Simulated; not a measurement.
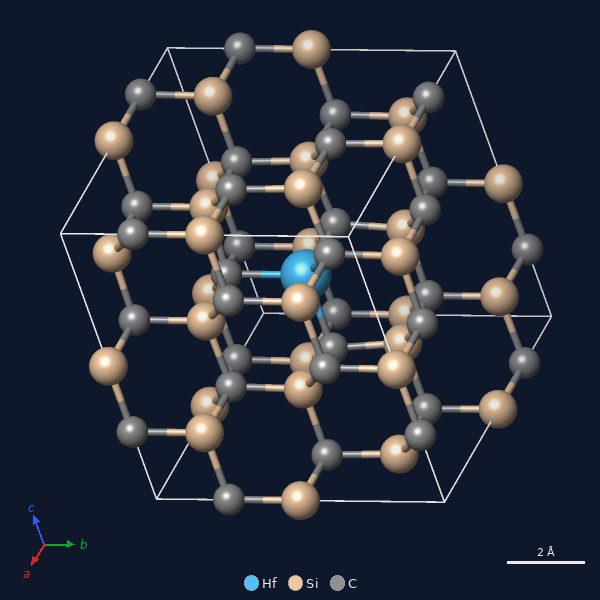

Ball-and-stick representation of a periodic structure, projected from a general direction. The supercell is outlined; an atom on or near a face, edge or corner is repeated at each equivalent position. The host is SiC, in a cell of 32 sites, and the cell is neutral.

What imperfection does the supercell contain?

Answer. Hafnium on a silicon site (a substitutional impurity). It is bonded to four C in a tetrahedral arrangement at about 2.1 Å.

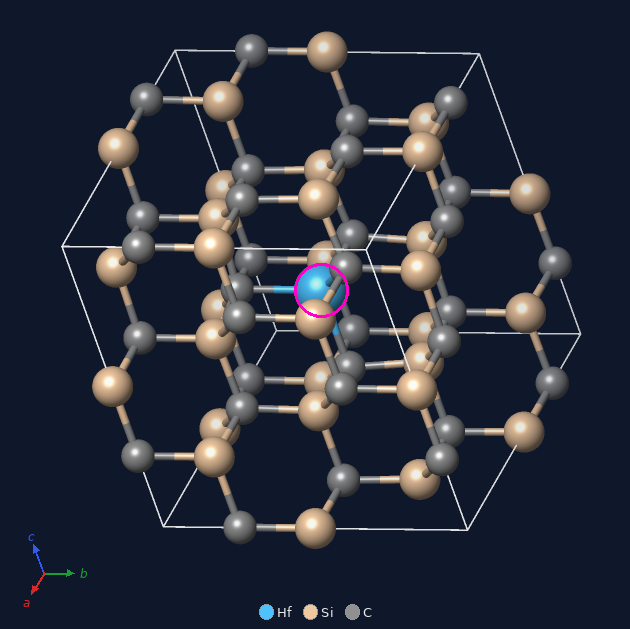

The same cell with a ring at the defect's site.

The atoms were relaxed in the host's cell with the program, DFT PBEsol, scalar-relativistic, plane waves, PAW.

Timing: the PBEsol relaxation behind this (32 atoms in its input) took 9.5 s on 8 threads of Arm Neoverse V1, with a peak memory of 0.75 GiB. The machine was shared, and the program was a development build.
